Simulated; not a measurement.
Geometry optimisation.

Program: an electronic-structure code.

```
crystal:
  lattice:
    - [2.015, 0.0, 0.0]
    - [-1.0075, 1.7450411886, 0.0]
    - [0.0, 0.0, 3.237]
  atoms:
    - { symbol: H, position: [0.3333333333, 0.6666666667, 0.25] }
    - { symbol: H, position: [0.6666666667, 0.3333333333, 0.75] }
kpoints:
  mp_grid: { grid: [14, 14, 8] }
scf:
  occupations: { method: fermi_dirac, width: 0.02 }
hamiltonian:
  xc: lda
  pseudopotentials: { kind: all_electron, lapw: { basis_error: 0.001 } }
output:
  forces: true
  stress: true
relax:
  f_tol: 0.005
  max_steps: 80
  cell: {}
```

Command:
```bash
dft run input.yaml --threads 1 --pin off --max-ram 2048MiB --backend cpu --events-out ev --progress --plain --runs-dir out
```

**How does the optimisation go?**

The optimisation met its thresholds at geometry 13, counting the start as the first. The energy fell by about 460 meV/atom from the first step to the last. All forces vanish by symmetry, so only the cell moves. The volume shrinks from 5.7 to 3.0 Å³ per atom (−48 %), overshooting to 2.7 at step 8, as the pressure goes from −26 GPa to about 0 GPa.

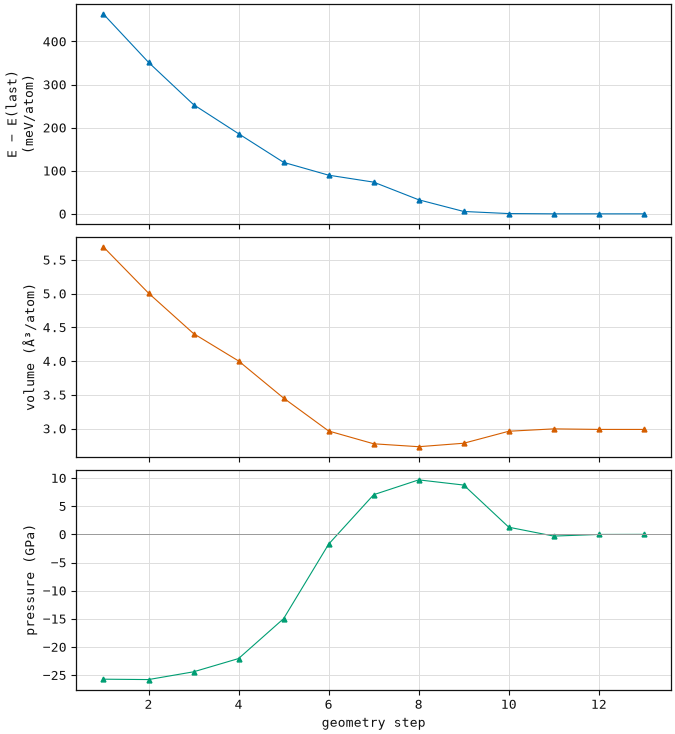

History of the run, step by step. Atoms and cell relax. A closing SCF on a freshly chosen basis isn't drawn.

Timing: the run behind this (2 atoms in its input) took 8.4 s of wall time on one thread of Intel Xeon 6975P-C (Granite Rapids). The host was shared, so the time is rough. The program was a development build.
